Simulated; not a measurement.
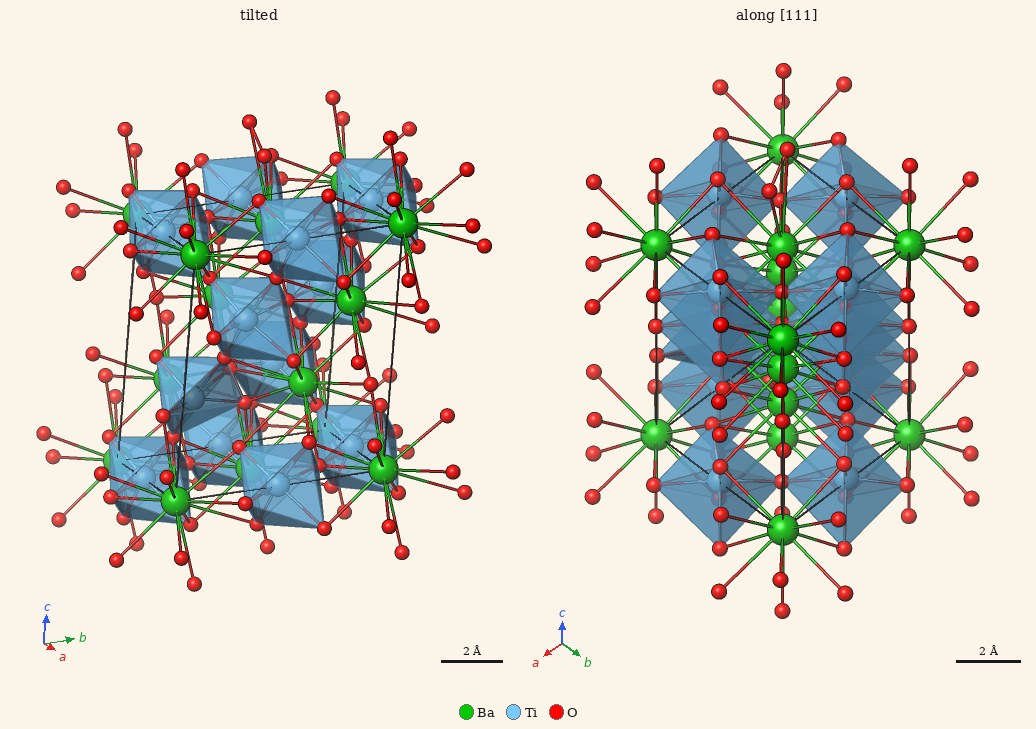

Polyhedral model, viewed slightly off an axis and along [111]. The box is the simulation cell; atoms on or close to its faces, edges and corners are drawn wherever they repeat. A few atoms beyond the faces are included. Cell: a = 7.055 Å, b = 7.055 Å, c = 9.148 Å, α = 74.73°, β = 74.73°, γ = 68.53°.

What is this?

The stoichiometry is Ba₆Ti₆O₁₉. Space group: P1, with no symmetry beyond the lattice. The cell has 31 atoms, namely 6 Ba, 6 Ti, 19 O.

Its origin is a structure listed in the Materials Project, repeated into a supercell with a point defect put in. The atoms were relaxed in a fixed cell with the program, DFT PBE, scalar-relativistic, plane waves, PAW.

Time and hardware: the PBE relaxation behind this (31 atoms in its input) took 84 s on 8 threads of Arm Neoverse V2, with a peak memory of 1.5 GiB. The host was shared, so the time is rough. The program was a development build.
